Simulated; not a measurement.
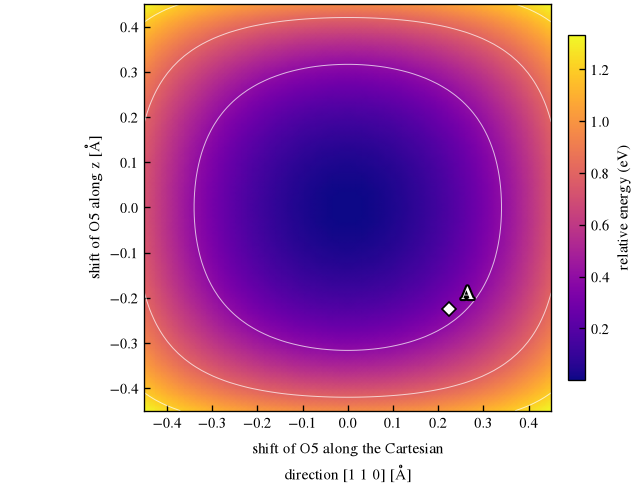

Li₃ClO (Pm-3m, No. 221; 5 atoms in the cell). Atom O5 is moved over a plane while all other atoms and the cell stay fixed (its periodic images move with it) (x, y and z along the cube axes). The first coordinate is: shift of O5 along the Cartesian direction [1 1 0]; the second: shift of O5 along z. Grid: 5 × 5 points; 9 points were computed and 16 follow by symmetry. Points are written as (first, second). Energies: eV per cell, counted from the lowest grid point. The reference cell is the one listed in the database, not relaxed at this level. Computed with DFT PBEsol, scalar-relativistic, plane waves, PAW. Settings: cutoff 420 eV, k-mesh 6×6×6, gaussian smearing 0.05 eV, no spin polarisation.

The picture shows a smooth colour map with a few white contour lines, the point A. Between grid points the surface is interpolated.

Q: Which way does the force act at A, and how strong is it?

A: A, at (0.225 Å, −0.225 Å), is not a stationary point. The computed force is 2.1 eV/Å in the plane, pointing up and left in the picture (components −1.4 and 1.6 eV/Å).
